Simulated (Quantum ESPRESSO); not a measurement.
## Electronic-structure run of Bi (part 1 of 2)

- system: Bi (Im-3m, 1 atom in the cell)
- method: Kohn-Sham DFT of a periodic cell, PBE, SG15 PBE 1.2, no spin polarisation (Quantum ESPRESSO 7.5)

The structure derives from a Materials Project entry.

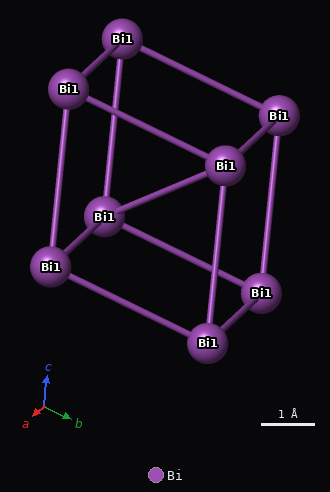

*The input geometry (ball-and-stick view of the cell of the calculation, seen slightly off an axis; atoms are numbered from 1 in the order of the input). An atom can appear more than once, as a periodic image.*

Near neighbours in the periodic cell (some may lie outside the picture): Bi has 8 Bi at 3.43 Å.

Input
```
&CONTROL
  calculation = 'scf'
  prefix = 'pwscf'
  outdir = './tmp'
  pseudo_dir = './pseudo'
  tprnfor = .true.
  tstress = .true.
  disk_io = 'low'
/
&SYSTEM
  ibrav = 0
  A = 3.43193835
  nat = 1
  ntyp = 1
  ecutwfc = 66
  nbnd = 13
  occupations = 'smearing'
  smearing = 'fd'
  degauss = 0.00367493
/
&ELECTRONS
  conv_thr = 2d-10
  electron_maxstep = 120
  mixing_beta = 0.5
/
ATOMIC_SPECIES
Bi   208.9804 Bi_ONCV_PBE-1.2.upf
CELL_PARAMETERS alat
  -0.5773502697    0.5773502697    0.5773502697
   0.5773502697   -0.5773502697    0.5773502697
   0.5773502697    0.5773502697   -0.5773502697
ATOMIC_POSITIONS alat
Bi     0.0000000000    0.0000000000    0.0000000000
K_POINTS automatic
9 9 9 0 0 0
```

File pp_density.in
```
&INPUTPP
  prefix = 'pwscf'
  outdir = './tmp'
  filplot = 'density.dat'
  plot_num = 0
/
&PLOT
  nfile = 1
  filepp(1) = 'density.dat'
  iflag = 3
  output_format = 6
  fileout = 'density.cube'
/
```

File pp_potential.in
```
&INPUTPP
  prefix = 'pwscf'
  outdir = './tmp'
  filplot = 'potential.dat'
  plot_num = 11
/
&PLOT
  nfile = 1
  filepp(1) = 'potential.dat'
  iflag = 3
  output_format = 6
  fileout = 'potential.cube'
/
```

File pp_elf.in
```
&INPUTPP
  prefix = 'pwscf'
  outdir = './tmp'
  filplot = 'elf.dat'
  plot_num = 8
/
&PLOT
  nfile = 1
  filepp(1) = 'elf.dat'
  iflag = 3
  output_format = 6
  fileout = 'elf.cube'
/
```

File bands.in
```
&CONTROL
  calculation = 'bands'
  prefix = 'pwscf'
  outdir = './tmp'
  pseudo_dir = './pseudo'
  disk_io = 'low'
  verbosity = 'high'
/
&SYSTEM
  ibrav = 0
  A = 3.43193835
  nat = 1
  ntyp = 1
  ecutwfc = 66
  nbnd = 13
  occupations = 'smearing'
  smearing = 'fd'
  degauss = 0.00367493
/
&ELECTRONS
  conv_thr = 1d-08
  electron_maxstep = 120
  mixing_beta = 0.5
  diago_full_acc = .true.
  startingwfc = 'random'
/
ATOMIC_SPECIES
Bi   208.9804 Bi_ONCV_PBE-1.2.upf
CELL_PARAMETERS alat
  -0.5773502697    0.5773502697    0.5773502697
   0.5773502697   -0.5773502697    0.5773502697
   0.5773502697    0.5773502697   -0.5773502697
ATOMIC_POSITIONS alat
Bi     0.0000000000    0.0000000000    0.0000000000
K_POINTS crystal
60
 0.0000000000  0.0000000000  0.0000000000 1
 0.0416666667 -0.0416666667  0.0416666667 1
 0.0833333333 -0.0833333333  0.0833333333 1
 0.1250000000 -0.1250000000  0.1250000000 1
 0.1666666667 -0.1666666667  0.1666666667 1
 0.2083333333 -0.2083333333  0.2083333333 1
 0.2500000000 -0.2500000000  0.2500000000 1
 0.2916666667 -0.2916666667  0.2916666667 1
 0.3333333333 -0.3333333333  0.3333333333 1
 0.3750000000 -0.3750000000  0.3750000000 1
 0.4166666667 -0.4166666667  0.4166666667 1
 0.4583333333 -0.4583333333  0.4583333333 1
 0.5000000000 -0.5000000000  0.5000000000 1
 0.4375000000 -0.4375000000  0.5000000000 1
 0.3750000000 -0.3750000000  0.5000000000 1
 0.3125000000 -0.3125000000  0.5000000000 1
 0.2500000000 -0.2500000000  0.5000000000 1
 0.1875000000 -0.1875000000  0.5000000000 1
 0.1250000000 -0.1250000000  0.5000000000 1
 0.0625000000 -0.0625000000  0.5000000000 1
 0.0000000000  0.0000000000  0.5000000000 1
 0.0000000000  0.0000000000  0.4444444444 1
 0.0000000000  0.0000000000  0.3888888889 1
 0.0000000000  0.0000000000  0.3333333333 1
 0.0000000000  0.0000000000  0.2777777778 1
 0.0000000000  0.0000000000  0.2222222222 1
 0.0000000000  0.0000000000  0.1666666667 1
 0.0000000000  0.0000000000  0.1111111111 1
 0.0000000000  0.0000000000  0.0555555556 1
 0.0000000000  0.0000000000  0.0000000000 1
 0.0227272727  0.0227272727  0.0227272727 1
 0.0454545455  0.0454545455  0.0454545455 1
 0.0681818182  0.0681818182  0.0681818182 1
 0.0909090909  0.0909090909  0.0909090909 1
 0.1136363636  0.1136363636  0.1136363636 1
 0.1363636364  0.1363636364  0.1363636364 1
 0.1590909091  0.1590909091  0.1590909091 1
 0.1818181818  0.1818181818  0.1818181818 1
 0.2045454545  0.2045454545  0.2045454545 1
 0.2272727273  0.2272727273  0.2272727273 1
 0.2500000000  0.2500000000  0.2500000000 1
 0.2708333333  0.1875000000  0.2708333333 1
 0.2916666667  0.1250000000  0.2916666667 1
 0.3125000000  0.0625000000  0.3125000000 1
 0.3333333333  0.0000000000  0.3333333333 1
 0.3541666667 -0.0625000000  0.3541666667 1
 0.3750000000 -0.1250000000  0.3750000000 1
 0.3958333333 -0.1875000000  0.3958333333 1
 0.4166666667 -0.2500000000  0.4166666667 1
 0.4375000000 -0.3125000000  0.4375000000 1
 0.4583333333 -0.3750000000  0.4583333333 1
 0.4791666667 -0.4375000000  0.4791666667 1
 0.5000000000 -0.5000000000  0.5000000000 1
 0.2500000000  0.2500000000  0.2500000000 1
 0.2083333333  0.2083333333  0.2916666667 1
 0.1666666667  0.1666666667  0.3333333333 1
 0.1250000000  0.1250000000  0.3750000000 1
 0.0833333333  0.0833333333  0.4166666667 1
 0.0416666667  0.0416666667  0.4583333333 1
 0.0000000000  0.0000000000  0.5000000000 1
```

Command:
```bash
OMP_NUM_THREADS=1 pw.x -in pw.in > pw.out
OMP_NUM_THREADS=1 pp.x -in pp_density.in > pp_density.out
OMP_NUM_THREADS=1 pp.x -in pp_potential.in > pp_potential.out
OMP_NUM_THREADS=1 pp.x -in pp_elf.in > pp_elf.out
OMP_NUM_THREADS=1 pw.x -in bands.in > bands.out
```

Output
```
This program is part of the open-source Quantum ESPRESSO suite
     for quantum simulation of materials; please cite
         "P. Giannozzi et al., J. Phys.:Condens. Matter 21 395502 (2009);
         "P. Giannozzi et al., J. Phys.:Condens. Matter 29 465901 (2017);
         "P. Giannozzi et al., J. Chem. Phys. 152 154105 (2020);
          URL
     in publications or presentations arising from this work. More details at

     Message from routine setup:
     using ibrav=0 with symmetry is DISCOURAGED, use correct ibrav instead

     G-vector sticks info
     --------------------
     sticks:   dense  smooth     PW     G-vecs:    dense   smooth      PW
     Sum         841     841    261                15299    15299    2587

     Using Slab Decomposition

     bravais-lattice index     =            0
     lattice parameter (alat)  =       6.4854  a.u.
     unit-cell volume          =     209.9874 (a.u.)^3
     number of atoms/cell      =            1
     number of atomic types    =            1
     number of electrons       =        15.00
     number of Kohn-Sham states=           13
     kinetic-energy cutoff     =      66.0000  Ry
     charge density cutoff     =     264.0000  Ry
     scf convergence threshold =      2.0E-10
     mixing beta               =       0.5000
     number of iterations used =            8  plain     mixing
     Exchange-correlation= PBE
                           (   1   4   3   4   0   0   0)

     celldm(1)=   6.485424  celldm(2)=   0.000000  celldm(3)=   0.000000
     celldm(4)=   0.000000  celldm(5)=   0.000000  celldm(6)=   0.000000

     crystal axes: (cart. coord. in units of alat)
               a(1) = (  -0.577350   0.577350   0.577350 )
               a(2) = (   0.577350  -0.577350   0.577350 )
               a(3) = (   0.577350   0.577350  -0.577350 )

     reciprocal axes: (cart. coord. in units 2 pi/alat)
               b(1) = ( -0.000000  0.866025  0.866025 )
               b(2) = (  0.866025 -0.000000  0.866025 )
               b(3) = (  0.866025  0.866025  0.000000 )

     PseudoPot. # 1 for Bi read from file:
     Bi_ONCV_PBE-1.2.upf
     Pseudo is Norm-conserving, Zval = 15.0
     Generated using ONCVPSP code by D. R. Hamann
     Using radial grid of  602 points,  8 beta functions with:
                l(1) =   0
                l(2) =   0
                l(3) =   1
                l(4) =   1
                l(5) =   2
                l(6) =   2
                l(7) =   3
                l(8) =   3

     atomic species   valence    mass     pseudopotential
     Bi               15.00   208.98040     Bi( 1.00)

     48 Sym. Ops., with inversion, found

   Cartesian axes

     site n.     atom                  positions (alat units)
         1        Bi     tau(   1) = (   0.0000000   0.0000000   0.0000000  )

     number of k points=    35  Fermi-Dirac smearing, width (Ry)=  0.0037
                       cart. coord. in units 2pi/alat
        k(    1) = (   0.0000000   0.0000000   0.0000000), wk =   0.0027435
        k(    2) = (   0.0962250   0.0962250   0.0000000), wk =   0.0329218
        k(    3) = (   0.1924501   0.1924501   0.0000000), wk =   0.0329218
        k(    4) = (   0.2886751   0.2886751   0.0000000), wk =   0.0329218
        k(    5) = (   0.3849002   0.3849002   0.0000000), wk =   0.0329218
        k(    6) = (   0.1924501   0.0962250   0.0962250), wk =   0.0658436
        k(    7) = (   0.2886751   0.1924501   0.0962250), wk =   0.1316872
        k(    8) = (   0.3849002   0.2886751   0.0962250), wk =   0.1316872
        k(    9) = (   0.4811252   0.3849002   0.0962250), wk =   0.0658436
        k(   10) = (   0.3849002   0.1924501   0.1924501), wk =   0.0658436
        k(   11) = (   0.4811252   0.2886751   0.1924501), wk =   0.1316872
        k(   12) = (   0.5773503   0.2886751   0.2886751), wk =   0.0219479
        k(   13) = (   0.1924501   0.1924501   0.1924501), wk =   0.0219479
        k(   14) = (   0.2886751   0.2886751   0.1924501), wk =   0.0658436
        k(   15) = (   0.3849002   0.3849002   0.1924501), wk =   0.0658436
        k(   16) = (  -0.0000000  -0.0000000   0.1924501), wk =   0.0164609
        k(   17) = (   0.3849002   0.2886751   0.2886751), wk =   0.0658436
        k(   18) = (   0.4811252   0.3849002   0.2886751), wk =   0.0658436
        k(   19) = (   0.0000000  -0.0962250   0.2886751), wk =   0.0658436
        k(   20) = (  -0.0000000  -0.1924501   0.3849002), wk =   0.0658436
        k(   21) = (   0.0962250  -0.0962250   0.3849002), wk =   0.0658436
        k(   22) = (   0.0000000  -0.2886751   0.4811252), wk =   0.0658436
        k(   23) = (   0.0962250  -0.1924501   0.4811252), wk =   0.1316872
        k(   24) = (  -0.7698004  -0.2886751  -0.2886751), wk =   0.0658436
        k(   25) = (  -0.6735753  -0.1924501  -0.2886751), wk =   0.0658436
        k(   26) = (   0.3849002   0.3849002   0.3849002), wk =   0.0219479
        k(   27) = (   0.0000000   0.0000000   0.3849002), wk =   0.0164609
        k(   28) = (  -0.0000000  -0.0962250   0.4811252), wk =   0.0658436
        k(   29) = (   0.0000000  -0.1924501   0.5773503), wk =   0.0658436
        k(   30) = (   0.0962250  -0.0962250   0.5773503), wk =   0.0658436
        k(   31) = (  -0.7698004  -0.1924501  -0.1924501), wk =   0.0658436
        k(   32) = (  -0.0000000  -0.0000000   0.5773503), wk =   0.0164609
        k(   33) = (   0.0000000  -0.0962250   0.6735753), wk =   0.0658436
        k(   34) = (  -0.7698004  -0.0962250  -0.0962250), wk =   0.0219479
        k(   35) = (   0.0000000   0.0000000   0.7698004), wk =   0.0164609

     Dense  grid:    15299 G-vectors     FFT dimensions: (  36,  36,  36)

     Initial potential from superposition of free atoms

     starting charge      14.9238, renormalised to      15.0000
     Starting wfcs are random

     Self-consistent Calculation

     iteration #  1     ecut=    66.00 Ry     beta= 0.50
     Davidson diagonalization with overlap
     ethr =  1.00E-02,  avg # of iterations =  7.4

     Threshold (ethr) on eigenvalues was too large:
     Diagonalizing with lowered threshold

     Davidson diagonalization with overlap
     ethr =  5.57E-05,  avg # of iterations =  4.9

     total energy              =    -135.90012717 Ry
     estimated scf accuracy    <       0.00567626 Ry

     iteration #  2     ecut=    66.00 Ry     beta= 0.50
     Davidson diagonalization with overlap
     ethr =  3.78E-05,  avg # of iterations =  2.0

     total energy              =    -135.90084203 Ry
     estimated scf accuracy    <       0.00040270 Ry

     iteration #  3     ecut=    66.00 Ry     beta= 0.50
     Davidson diagonalization with overlap
     ethr =  2.68E-06,  avg # of iterations =  4.0

     total energy              =    -135.90089139 Ry
     estimated scf accuracy    <       0.00004359 Ry

     iteration #  4     ecut=    66.00 Ry     beta= 0.50
     Davidson diagonalization with overlap
     ethr =  2.91E-07,  avg # of iterations =  1.1

     total energy              =    -135.90089350 Ry
     estimated scf accuracy    <       0.00000012 Ry

     iteration #  5     ecut=    66.00 Ry     beta= 0.50
     Davidson diagonalization with overlap
     ethr =  7.96E-10,  avg # of iterations =  3.1

     total energy              =    -135.90089362 Ry
     estimated scf accuracy    <       0.00000004 Ry

     iteration #  6     ecut=    66.00 Ry     beta= 0.50
     Davidson diagonalization with overlap
     ethr =  2.71E-10,  avg # of iterations =  2.0

     total energy              =    -135.90089362 Ry
     estimated scf accuracy    <       0.00000001 Ry

     iteration #  7     ecut=    66.00 Ry     beta= 0.50
     Davidson diagonalization with overlap
     ethr =  8.61E-11,  avg # of iterations =  1.9

     total energy              =    -135.90089362 Ry
     estimated scf accuracy    <          2.6E-10 Ry

     iteration #  8     ecut=    66.00 Ry     beta= 0.50
     Davidson diagonalization with overlap
     ethr =  1.76E-12,  avg # of iterations =  2.0

     End of self-consistent calculation

          k = 0.0000 0.0000 0.0000 (  1865 PWs)   bands (ev):

   -10.5523 -10.5523 -10.5523 -10.4248 -10.4248  -1.0225  17.6078  17.6078
    17.6078  21.6226  22.9655  22.9655  22.9655

          k = 0.0962 0.0962 0.0000 (  1909 PWs)   bands (ev):

   -10.5569 -10.5444 -10.5282 -10.4301 -10.4257  -0.7980  15.6005  16.9686
    17.4074  21.3019  22.0572  22.7142  23.1846

          k = 0.1925 0.1925 0.0000 (  1910 PWs)   bands (ev):

   -10.5686 -10.5287 -10.4664 -10.4401 -10.4280  -0.1410  12.4834  15.7565
    16.8907  19.8560  21.0829  22.8752  24.3978

          k = 0.2887 0.2887 0.0000 (  1912 PWs)   bands (ev):

   -10.5819 -10.5232 -10.4403 -10.4305 -10.3951   0.8607   9.6566  14.7159
    16.3329  18.9506  20.4294  23.6960  25.1997

          k = 0.3849 0.3849 0.0000 (  1904 PWs)   bands (ev):

   -10.5905 -10.5279 -10.4328 -10.4322 -10.3479   1.8449   7.7243  14.1425
    15.9948  18.5189  20.1052  24.6794  25.9527

          k = 0.1925 0.0962 0.0962 (  1912 PWs)   bands (ev):
```

Time and hardware: the PBE band structure behind this took 37 s of wall time on one thread of Arm Neoverse V1. The host was shared with other jobs, which can slow a run.
